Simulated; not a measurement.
The structure in question:

```
Ta N
1.0
     2.88812    0.00000    0.00000
     0.00000    2.88812    0.00000
     0.00000    0.00000   10.19625
Ta N
4 4
Direct
  0.50000 0.50000 0.99884
  0.50000 0.00000 0.24884
  0.00000 0.00000 0.49884
  0.00000 0.50000 0.74884
  0.00000 0.00000 0.91716
  0.00000 0.50000 0.16716
  0.50000 0.50000 0.41716
  0.50000 0.00000 0.66716
```

**What would you see if this were drawn?**

It has the composition TaN. The symmetry is that of I4_1md (No. 109), on a body-centred tetragonal lattice. One cell contains 4 Ta, 4 N, 8 atoms in all. The coordination shell of Ta holds eight Ta and six N (2.89 to 2.93 Å to Ta, 2.21 to 2.24 Å to N). The neighbours of N are six Ta in a trigonal prismatic arrangement at 2.21 to 2.24 Å. The bonds build a three-dimensional framework.

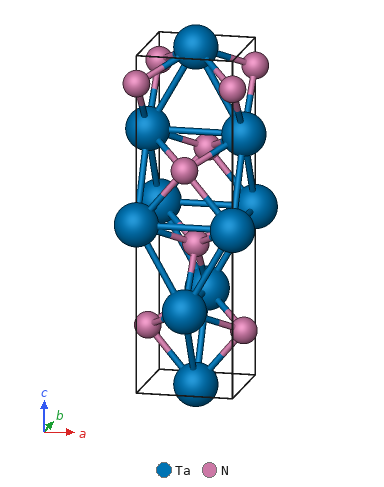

The figure gives a ball-and-stick picture of the atoms, viewed slightly off an axis. The edges of the conventional unit cell are marked. Colours: tantalum blue, nitrogen pink.

The structure comes from a structure as deposited in the Crystallography Open Database, with elements exchanged, so it need not be a known form of the compound. It is drawn as it came out of a relaxation with the program, DFT PBEsol, scalar-relativistic, plane waves, PAW.

Run time: the PBEsol cell relaxation behind this (4 atoms in its input) took 79 s of wall time on one thread of Intel Xeon Platinum 8375C (Ice Lake), with a peak memory of 0.57 GiB. The command was `dft run input.yaml --threads 1 --pin off --max-ram 2560MiB --backend cpu --events-out ev --progress --plain --runs-dir out`. The host was shared, so the time is rough. The program was a development build.
